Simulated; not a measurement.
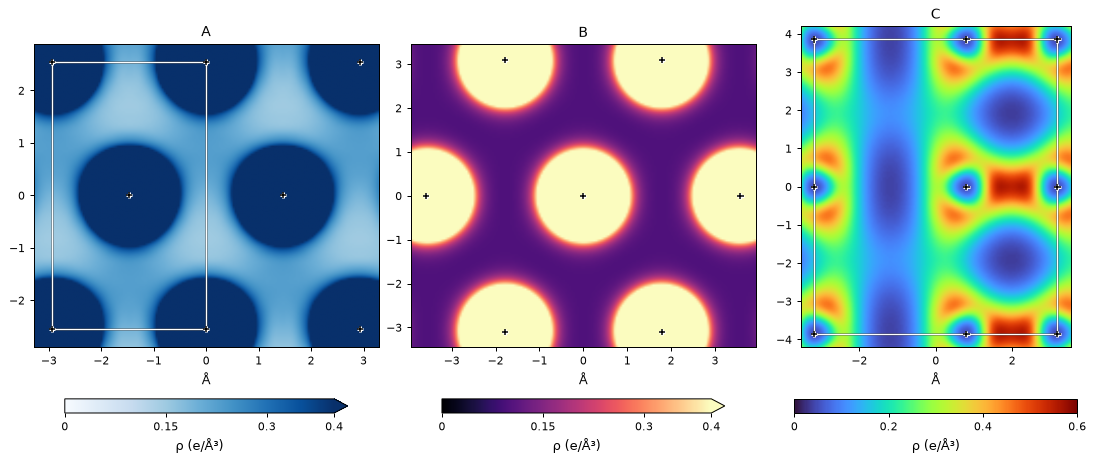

The valence electron density of 3 systems, each on a plane through atoms (crosses mark nuclei in the plane).

These are results of DFT PBE, scalar-relativistic, plane waves, PAW, not measurements.

System 1: Ti, the (010) plane of the calculation cell. Space group P6₃/mmc; computed without spin polarisation.

```
Ti
1.0
     1.46923    2.54478    0.00000
     0.00000    0.00000    4.65063
     4.40769   -2.54478    0.00000
Ti
4
Cartesian
  4.4077 -0.8483 1.1627
  1.4692 -0.8483 1.1627
  1.4692 0.8483 3.4880
  2.9385 -1.6965 3.4880
```

System 2: Y, the (010) plane of the calculation cell. Space group Fm-3m; a cell that goes back to a database of computed crystals (as listed there, or changed since), not necessarily the ambient phase.

System 3: Si, the (101̄) plane of the calculation cell. Space group P6₃/mmc; a cell that goes back to a database of computed crystals (as listed there, or changed since), not necessarily the ambient phase.

```
Si
1.0
    -1.92564   -3.33531    0.00000
     0.00000    0.00000   -6.36502
     5.77692   -3.33531    0.00000
Si
8
Direct
  0.00000 0.93707 0.33333
  0.50000 0.93707 0.83333
  0.00000 0.43707 0.66667
  0.50000 0.43707 0.16667
  0.00000 0.56293 0.33333
  0.50000 0.56293 0.83333
  0.00000 0.06293 0.66667
  0.50000 0.06293 0.16667
```

Match each panel to its system.

Panel A is system 1, Ti: the plane holds Ti. Ti–Ti (2.94 Å): ρ at the midpoint is about 0.19 e/Å³. Panel B is system 2, Y: the plane holds Y. Y–Y (3.58 Å): the density is about 0.1 e/Å³ at the midpoint. Panel C is system 3, Si: the plane holds Si. Si–Si (2.38 Å): ρ is about 0.55 e/Å³ halfway.

Run times: 3 timed runs behind this (PBE cell relaxation; inputs of 4 to 8 atoms) needed 22 to 89 s of wall time each, on one thread of Intel Xeon Platinum 8375C (Ice Lake). Launch command: `dft run input.yaml --threads 1 --pin off --max-ram 2560MiB --backend cpu --events-out ev --progress --plain --runs-dir out`. The hosts were shared with other jobs. The program was a development build.
